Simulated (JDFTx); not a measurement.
# Pt (Im-3m) in JDFTx: reference runs

Aim: a first look at Pt with PBE, on the cell as given and on a disturbed one.

Program: JDFTx 1.7.0 (patched build). These are calculated values, not measurements. Logs are shortened: lines on timing, memory, paths and dates and some standing lists are left out, and cuts for length are marked. The log counts tension as positive stress, the text compression.

## Step 1: Starting point

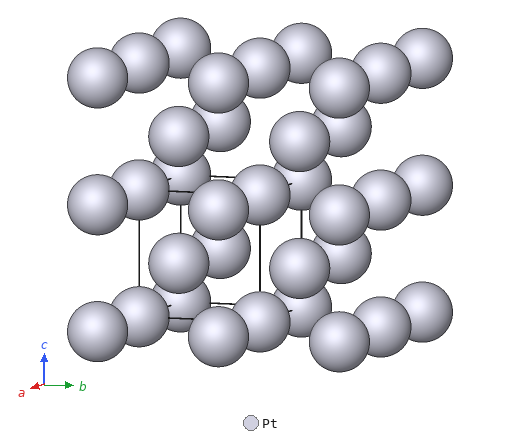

The structure, seen slightly off an axis (platinum light grey).

This isn't the form of Pt at room conditions, which is fcc.

## Step 2: Single point, PBE

Input file Pt.in:

```
lattice \
   -2.9937419212     2.9937419212     2.9937419212 \
    2.9937419212    -2.9937419212     2.9937419212 \
    2.9937419212     2.9937419212    -2.9937419212
coords-type Lattice
ion Pt     0.0000000000     0.0000000000     0.0000000000 1

ion-species pseudo/Pt.upf
elec-cutoff 42
elec-ex-corr gga-PBE
kpoint-folding 12 12 12
elec-smearing Fermi 0.0018374661
elec-n-bands 15
electronic-SCF nIterations 100 energyDiffThreshold 1e-09
electronic-minimize nIterations 30 energyDiffThreshold 1e-7
converge-empty-states yes
forces-output-coords Cartesian

dump-name run.$VAR
dump End Ecomponents EigStats BandEigs Kpoints Forces Stress
```

Potentials or basis: PseudoDojo-SR-PBE-0.5-standard.

Launch:

```sh
jdftx -c 1 -i Pt.in -o Pt.out
```

Log:

```text
*************** JDFTx 1.7.0 (patched build) ***************

Input parsed successfully to the following command list (including defaults):
[... the input with its defaults ...]

---------- Setting up symmetries ----------

Found 48 point-group symmetries of the bravais lattice
Found 48 space-group symmetries with basis
Applied RMS atom displacement 0 bohrs to make symmetries exact.

---------- Initializing the Grid ----------
R =
[     -2.99374      2.99374      2.99374  ]
[      2.99374     -2.99374      2.99374  ]
[      2.99374      2.99374     -2.99374  ]
unit cell volume = 107.326
G =
[ -3.87454e-17    1.04939    1.04939  ]
[    1.04939 -3.87454e-17    1.04939  ]
[    1.04939    1.04939 -3.87454e-17  ]
Minimum fftbox size, Smin = [  32  32  32  ]
Chosen fftbox size, S = [  32  32  32  ]

---------- Exchange Correlation functional ----------
Initalized PBE GGA exchange.
Initalized PBE GGA correlation.

---------- Setting up pseudopotentials ----------
Width of ionic core gaussian charges (only for fluid interactions / plotting) set to 0

Reading pseudopotential file 'pseudo/Pt.upf':
  'Pt' pseudopotential, 'PBE' functional
  Generated using ONCVPSP code by D. R. Hamann
  18 valence electrons, 4 orbitals, 8 projectors, 1001 radial grid points, with lMax = 3
    5S    l: 0   occupation:  2.0   eigenvalue: -3.741794
    5P    l: 1   occupation:  6.0   eigenvalue: -2.058655
    5D    l: 2   occupation:  9.0   eigenvalue: -0.225689
    6S    l: 0   occupation:  1.0   eigenvalue: -0.207978
  Core radius for overlap checks: 1.88 bohrs.

Initialized 1 species with 1 total atoms.

Folded 1 k-points by 12x12x12 to 1728 k-points.

---------- Setting up k-points, bands, fillings ----------
Reduced to 72 k-points under symmetry.
Computing the number of bands and number of electrons
Calculating initial fillings.
nElectrons:  18.000000   nBands: 15   nStates: 72

----- Setting up reduced wavefunction bases (one per k-point) -----
average nbasis = 1395.376 , ideal nbasis = 1395.311

---------- Setting up ewald sum ----------
Optimum gaussian width for ewald sums = 1.869228 bohr.
Real space sum over 2197 unit cells with max indices [  6  6  6  ]
Reciprocal space sum over 2197 terms with max indices [  6  6  6  ]

---------- Allocating electronic variables ----------
Initializing wave functions:  linear combination of atomic orbitals
Note: number of bands (15) exceeds available atomic orbitals (10)
Pt pseudo-atom occupations:   s ( 2 0 )  p ( 6 )  d ( 10 )
	FillingsUpdate:  mu: +0.708703167  nElectrons: 18.000000
LCAOMinimize: Iter:   0  F: -121.0623294352678130  |grad|_K:  4.505e-03  alpha:  1.000e+00
	FillingsUpdate:  mu: +0.799291142  nElectrons: 18.000000
LCAOMinimize: Iter:   1  F: -121.1530249302238502  |grad|_K:  2.518e-05  alpha:  5.316e-01  linmin: -1.770e-02  cgtest:  6.670e-02
LCAOMinimize: Encountered beta<0, resetting CG.
[... 5 lines of inner loops ...]
	FillingsUpdate:  mu: +0.799328494  nElectrons: 18.000000
LCAOMinimize: Iter:   4  F: -121.1530299735417771  |grad|_K:  3.063e-09  alpha:  9.473e-01  linmin: -1.271e-02  cgtest:  7.432e-02
LCAOMinimize: Encountered beta<0, resetting CG.
LCAOMinimize: Converged (|Delta F|<1.000000e-06 for 2 iters).

-------- Electronic minimization -----------
Will mix electronic density at each iteration.
	FillingsUpdate:  mu: +0.799328494  nElectrons: 18.000000
	FillingsUpdate:  mu: +0.796057720  nElectrons: 18.000000
SCF: Cycle:  0   F: -121.168522871585111   dF: -1.549e-02   |Residual|: 1.889e-02   |deigs|: 9.357e-01
	FillingsUpdate:  mu: +0.797587931  nElectrons: 18.000000
SCF: Cycle:  1   F: -121.168679338694531   dF: -1.565e-04   |Residual|: 8.974e-03   |deigs|: 8.253e-03
	FillingsUpdate:  mu: +0.797745656  nElectrons: 18.000000
SCF: Cycle:  2   F: -121.168685768433647   dF: -6.430e-06   |Residual|: 2.034e-03   |deigs|: 1.010e-03
	FillingsUpdate:  mu: +0.797387142  nElectrons: 18.000000
SCF: Cycle:  3   F: -121.168687251783609   dF: -1.483e-06   |Residual|: 4.955e-04   |deigs|: 5.387e-04
	FillingsUpdate:  mu: +0.797496011  nElectrons: 18.000000
SCF: Cycle:  4   F: -121.168687369192526   dF: -1.174e-07   |Residual|: 3.050e-04   |deigs|: 2.790e-04
	FillingsUpdate:  mu: +0.797452513  nElectrons: 18.000000
SCF: Cycle:  5   F: -121.168687452412058   dF: -8.322e-08   |Residual|: 4.980e-05   |deigs|: 2.429e-04
	FillingsUpdate:  mu: +0.797448852  nElectrons: 18.000000
SCF: Cycle:  6   F: -121.168687460287174   dF: -7.875e-09   |Residual|: 1.450e-05   |deigs|: 1.710e-04
	FillingsUpdate:  mu: +0.797450034  nElectrons: 18.000000
SCF: Cycle:  7   F: -121.168687462311198   dF: -2.024e-09   |Residual|: 2.171e-05   |deigs|: 1.501e-04
	FillingsUpdate:  mu: +0.797448703  nElectrons: 18.000000
SCF: Cycle:  8   F: -121.168687463251089   dF: -9.399e-10   |Residual|: 1.096e-05   |deigs|: 6.882e-04
	FillingsUpdate:  mu: +0.797447163  nElectrons: 18.000000
SCF: Cycle:  9   F: -121.168687463385837   dF: -1.347e-10   |Residual|: 4.924e-06   |deigs|: 4.037e-04
SCF: Converged (|Delta E|<1.000000e-09 for 2 iters).

Setting wave functions to eigenvectors of Hamiltonian
Converging empty states (this may take a while): |deigs|: 8.450e-04

# Stress tensor in Cartesian coordinates [Eh/a0^3]:
[  6.17845e-05            0            0  ]
[            0  6.17845e-05            0  ]
[            0            0  6.17845e-05  ]

# Ionic positions in lattice coordinates:
ion Pt   0.000000000000000   0.000000000000000   0.000000000000000 1

# Forces in Cartesian coordinates:
force Pt  -0.000000000000000  -0.000000000000000  -0.000000000000000 1

# Energy components:
   Eewald =      -98.4647030937266408
       EH =       19.8940089104443025
     Eloc =      -73.5319199148590030
      Enl =        7.9843699238839116
      Exc =      -23.7682677185099678
 Exc_core =        9.4207020902307086
       KE =       37.2973524055250536
-------------------------------------
     Etot =     -121.1684573970116219
       TS =        0.0002300663742128
-------------------------------------
        F =     -121.1686874633858366

IonicMinimize: Iter:   0  F: -121.168687463385837  |grad|_K:  0.000e+00
IonicMinimize: Converged (|grad|_K<1.000000e-04).

#--- Lowdin population analysis ---
# oxidation-state Pt +0.132

Dumping 'run.eigStats' ...
	eMin: -2.808944 at state 0 ( [ +0.000000 +0.000000 +0.000000 ] spin 0 )
	HOMO: +0.795623 at state 70 ( [ +0.416667 +0.500000 +0.500000 ] spin 0 )
	mu  : +0.797449
	LUMO: +0.798806 at state 56 ( [ +0.166667 -0.416667 -0.416667 ] spin 0 )
	eMax: +1.821772 at state 57 ( [ +0.250000 +0.250000 +0.250000 ] spin 0 )
	HOMO-LUMO gap: +0.003183
	Optical gap  : +0.005501 at state 70 ( [ +0.416667 +0.500000 +0.500000 ] spin 0 )
Done!
```

It took 41 s on 1 thread of Arm Neoverse V1, shared host; peak memory 0.1 GiB.

Results:

| Item | Value |
| --- | --- |
| Free energy | -3297.1680 eV |
| Pressure | -1.8 GPa |
| Band gap on the k mesh | none (metal or under the smearing width) |

Spin-orbit coupling is left out, which matters for the levels of Pt.

## Step 3: Single point, PBE (cell strained at random at fixed volume)

Pt.in: that of step 2 with these lines changed.

```diff
@@ -1,7 +1,7 @@
 lattice \
-   -2.9937419212     2.9937419212     2.9937419212 \
-    2.9937419212    -2.9937419212     2.9937419212 \
-    2.9937419212     2.9937419212    -2.9937419212
+   -2.8684587483     2.9940348287     2.8791451495 \
+    3.0473099876    -3.0069605554     3.0176469566 \
+    2.9718929077     3.0571176662    -2.9315434755
 coords-type Lattice
-ion Pt     0.0000000000     0.0000000000     0.0000000000 1
+ion Pt    -0.0123120000    -0.0088610000    -0.0124860000 1
```

Potentials or basis: PseudoDojo-SR-PBE-0.5-standard.

Launch:

```sh
jdftx -c 1 -i Pt.in -o Pt.out
```

Log:

```text
*************** JDFTx 1.7.0 (patched build) ***************

Input parsed successfully to the following command list (including defaults):
[... the input with its defaults ...]

---------- Setting up symmetries ----------

Found 2 point-group symmetries of the bravais lattice
Found 2 space-group symmetries with basis
Applied RMS atom displacement 0 bohrs to make symmetries exact.

---------- Initializing the Grid ----------
R =
[     -2.86846      2.99403      2.87915  ]
[      3.04731     -3.00696      3.01765  ]
[      2.97189      3.05712     -2.93154  ]
unit cell volume = 107.326
G =
[ -0.0240183    1.02913    1.03577  ]
[    1.04801 -0.0086351    1.02039  ]
[    1.06855    1.03429 -0.0291785  ]
Minimum fftbox size, Smin = [  32  32  32  ]
Chosen fftbox size, S = [  32  32  32  ]

---------- Exchange Correlation functional ----------
Initalized PBE GGA exchange.
Initalized PBE GGA correlation.

---------- Setting up pseudopotentials ----------
Width of ionic core gaussian charges (only for fluid interactions / plotting) set to 0

Reading pseudopotential file 'pseudo/Pt.upf':
  'Pt' pseudopotential, 'PBE' functional
  Generated using ONCVPSP code by D. R. Hamann
  18 valence electrons, 4 orbitals, 8 projectors, 1001 radial grid points, with lMax = 3
    5S    l: 0   occupation:  2.0   eigenvalue: -3.741794
    5P    l: 1   occupation:  6.0   eigenvalue: -2.058655
    5D    l: 2   occupation:  9.0   eigenvalue: -0.225689
    6S    l: 0   occupation:  1.0   eigenvalue: -0.207978
  Core radius for overlap checks: 1.88 bohrs.

Initialized 1 species with 1 total atoms.

Folded 1 k-points by 12x12x12 to 1728 k-points.

---------- Setting up k-points, bands, fillings ----------
Reduced to 868 k-points under symmetry.
Computing the number of bands and number of electrons
Calculating initial fillings.
nElectrons:  18.000000   nBands: 15   nStates: 868

----- Setting up reduced wavefunction bases (one per k-point) -----
average nbasis = 1395.458 , ideal nbasis = 1395.311

---------- Setting up ewald sum ----------
Optimum gaussian width for ewald sums = 1.872269 bohr.
Real space sum over 2197 unit cells with max indices [  6  6  6  ]
Reciprocal space sum over 2197 terms with max indices [  6  6  6  ]

---------- Allocating electronic variables ----------
Initializing wave functions:  linear combination of atomic orbitals
Note: number of bands (15) exceeds available atomic orbitals (10)
Pt pseudo-atom occupations:   s ( 2 0 )  p ( 6 )  d ( 10 )
	FillingsUpdate:  mu: +0.708074889  nElectrons: 18.000000
LCAOMinimize: Iter:   0  F: -121.0624446084938626  |grad|_K:  1.299e-03  alpha:  1.000e+00
	FillingsUpdate:  mu: +0.798797492  nElectrons: 18.000000
LCAOMinimize: Iter:   1  F: -121.1530462593052704  |grad|_K:  1.141e-05  alpha:  5.310e-01  linmin: -6.567e-02  cgtest:  3.776e-01
LCAOMinimize: Encountered beta<0, resetting CG.
	FillingsUpdate:  mu: +0.799274771  nElectrons: 18.000000
LCAOMinimize: Iter:   2  F: -121.1530562473237893  |grad|_K:  2.842e-06  alpha:  7.947e-01  linmin:  3.450e-02  cgtest: -1.236e-01
	FillingsUpdate:  mu: +0.799114357  nElectrons: 18.000000
LCAOMinimize: Iter:   3  F: -121.1530567393574529  |grad|_K:  6.712e-07  alpha:  6.520e-01  linmin:  1.242e-04  cgtest:  2.342e-01
	FillingsUpdate:  mu: +0.799114228  nElectrons: 18.000000
LCAOMinimize: Iter:   4  F: -121.1530567714089557  |grad|_K:  2.573e-08  alpha:  7.284e-01  linmin: -5.119e-03  cgtest:  2.382e-02
LCAOMinimize: Converged (|Delta F|<1.000000e-06 for 2 iters).

-------- Electronic minimization -----------
Will mix electronic density at each iteration.
	FillingsUpdate:  mu: +0.799114228  nElectrons: 18.000000
	FillingsUpdate:  mu: +0.796677704  nElectrons: 18.000000
SCF: Cycle:  0   F: -121.168064590767884   dF: -1.501e-02   |Residual|: 1.923e-02   |deigs|: 9.261e-01
	FillingsUpdate:  mu: +0.798448684  nElectrons: 18.000000
SCF: Cycle:  1   F: -121.168240903491707   dF: -1.763e-04   |Residual|: 8.855e-03   |deigs|: 8.586e-03
	FillingsUpdate:  mu: +0.798624827  nElectrons: 18.000000
SCF: Cycle:  2   F: -121.168248026000541   dF: -7.123e-06   |Residual|: 2.263e-03   |deigs|: 1.253e-03
	FillingsUpdate:  mu: +0.798282067  nElectrons: 18.000000
SCF: Cycle:  3   F: -121.168249396009088   dF: -1.370e-06   |Residual|: 4.935e-04   |deigs|: 5.741e-04
	FillingsUpdate:  mu: +0.798374552  nElectrons: 18.000000
SCF: Cycle:  4   F: -121.168249519615458   dF: -1.236e-07   |Residual|: 2.710e-04   |deigs|: 3.233e-04
	FillingsUpdate:  mu: +0.798338629  nElectrons: 18.000000
SCF: Cycle:  5   F: -121.168249586450216   dF: -6.683e-08   |Residual|: 5.085e-05   |deigs|: 3.059e-04
	FillingsUpdate:  mu: +0.798336093  nElectrons: 18.000000
SCF: Cycle:  6   F: -121.168249593896604   dF: -7.446e-09   |Residual|: 1.118e-05   |deigs|: 2.141e-04
	FillingsUpdate:  mu: +0.798336185  nElectrons: 18.000000
SCF: Cycle:  7   F: -121.168249596049009   dF: -2.152e-09   |Residual|: 1.352e-05   |deigs|: 3.285e-04
	FillingsUpdate:  mu: +0.798336329  nElectrons: 18.000000
SCF: Cycle:  8   F: -121.168249596785145   dF: -7.361e-10   |Residual|: 1.201e-05   |deigs|: 5.099e-04
	FillingsUpdate:  mu: +0.798335148  nElectrons: 18.000000
SCF: Cycle:  9   F: -121.168249596973922   dF: -1.888e-10   |Residual|: 2.200e-06   |deigs|: 2.989e-04
SCF: Converged (|Delta E|<1.000000e-09 for 2 iters).

Setting wave functions to eigenvectors of Hamiltonian
Converging empty states (this may take a while): |deigs|: 9.899e-04

# Stress tensor in Cartesian coordinates [Eh/a0^3]:
[  9.70306e-05  5.15211e-06  0.000202189  ]
[  5.15211e-06  3.65895e-06  6.89378e-05  ]
[  0.000202189  6.89378e-05  3.24281e-05  ]

# Ionic positions in lattice coordinates:
ion Pt  -0.012312000000000  -0.008861000000000  -0.012486000000000 1

# Forces in Cartesian coordinates:
force Pt   0.000000000000000   0.000000000000000   0.000000000000000 1

# Energy components:
   Eewald =      -98.4440763481505314
       EH =       19.9133791212067983
     Eloc =      -73.5734649713204334
      Enl =        7.9846768959438226
      Exc =      -23.7689056753770558
 Exc_core =        9.4207025069644494
       KE =       37.2996951667075436
-------------------------------------
     Etot =     -121.1679933040253729
       TS =        0.0002562929485534
-------------------------------------
        F =     -121.1682495969739222

IonicMinimize: Iter:   0  F: -121.168249596973922  |grad|_K:  0.000e+00
IonicMinimize: Converged (|grad|_K<1.000000e-04).

#--- Lowdin population analysis ---
# oxidation-state Pt +0.132

Dumping 'run.eigStats' ...
	eMin: -2.808966 at state 0 ( [ +0.000000 +0.000000 +0.000000 ] spin 0 )
	HOMO: +0.798101 at state 751 ( [ +0.416667 -0.333333 +0.416667 ] spin 0 )
	mu  : +0.798335
	LUMO: +0.798446 at state 192 ( [ +0.083333 -0.250000 -0.166667 ] spin 0 )
	eMax: +1.819082 at state 401 ( [ +0.250000 +0.250000 +0.250000 ] spin 0 )
	HOMO-LUMO gap: +0.000345
	Optical gap  : +0.006784 at state 740 ( [ +0.416667 -0.416667 +0.500000 ] spin 0 )
Done!
```

Wall time 8 min (1 thread of Arm Neoverse V1, shared host); peak memory 0.92 GiB.

Results:

| Property | Result |
| --- | --- |
| Free energy | -3297.1560 eV |
| Pressure | -1.3 GPa |
| Band gap on the k mesh | none (metal or under the smearing width) |

Levels at points of the mesh, in eV from the Fermi level:
```csv
k point,band 6,band 7,band 8,band 9,band 10,band 11
"(0.00, 0.00, 0.00)",-3.78,-3.36,-3.10,-1.09,-0.75,16.73
"(0.00, 0.00, 0.50)",-4.88,-1.09,-0.52,0.35,1.04,6.34
"(0.00, 0.50, 0.00)",-5.06,-0.85,-0.34,0.11,0.93,5.89
"(0.00, 0.50, 0.50)",-4.60,-1.36,-0.77,0.29,1.08,6.30
"(0.50, 0.00, 0.00)",-4.68,-1.28,-0.65,0.11,0.97,5.98
"(0.50, 0.00, 0.50)",-4.80,-1.17,-0.71,0.71,1.28,6.93
"(0.50, 0.50, 0.00)",-4.88,-1.10,-0.54,0.39,1.09,6.39
"(0.50, 0.50, 0.50)",-5.96,0.27,0.54,0.87,7.32,7.51
```

Spin-orbit coupling is left out, which matters for the levels of Pt.
